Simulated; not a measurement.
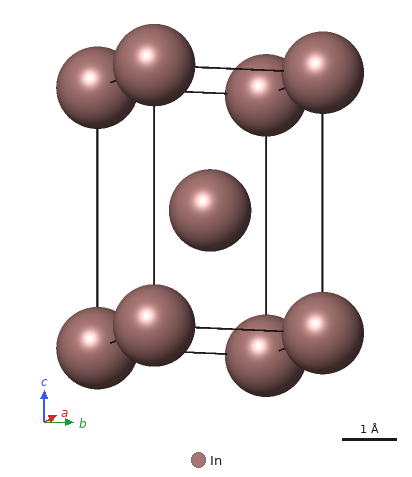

An orthographic spheres-only view of the structure, from a general direction. The conventional unit cell is outlined; an atom on or near a face, edge or corner is repeated at each equivalent position.

Describe the crystal.

The element is indium. It belongs to space group I4/mmm (No. 139) and has a body-centred tetragonal lattice. The cell holds two atoms.

The structure comes from a structure as deposited in the Crystallography Open Database. The cell was then strained or its atoms displaced on purpose. It was run through an electronic-structure code as a DFT input.

Time and hardware: the run behind this needed 12 s (wall time) on one thread of Arm Neoverse V1, with a peak memory of 0.46 GiB. The host was shared with other jobs. The program was a development build.
